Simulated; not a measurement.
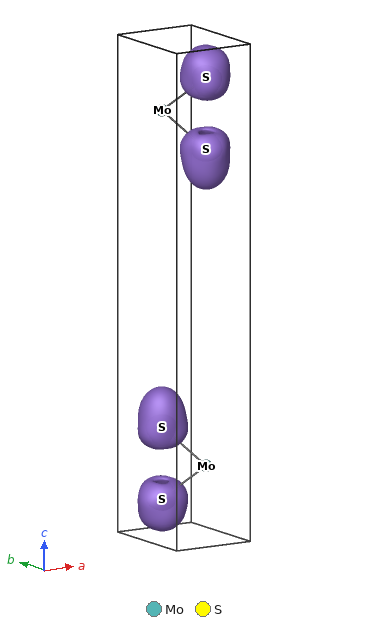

Figure 1: MoS2. Isosurface of the ELF at 0.75 (purple), seen at an oblique angle. Core shells and regions of very low density are left out. Sticks mark near contacts.

Space group P-3m1; a structure from a database of computed crystals, not necessarily the ambient phase.

These are results of Kohn-Sham DFT of a periodic cell, PBEsol, built-in PAW, not measurements.

Core electrons are frozen (PAW), and the valence fields are smoothed inside the atomic spheres.

Where are the electrons localised?

The surface consists of four regions wrapped around S (the valence shell of each), counted in one cell of 6 atoms. Regions shared between cells count once. Along the contacts the grid gives the following. Mo–S (2.39 Å): the ELF peaks at about 0.85 in the valence shell of S, 0.8 Å from its nucleus, and is about 0.45 at the midpoint.

Run time: the PBEsol cell relaxation behind this (6 atoms in its input) took 35 s on 2 threads of Arm Neoverse V2, with a peak memory of 0.52 GiB. The host was shared with other jobs. The program was a development build.
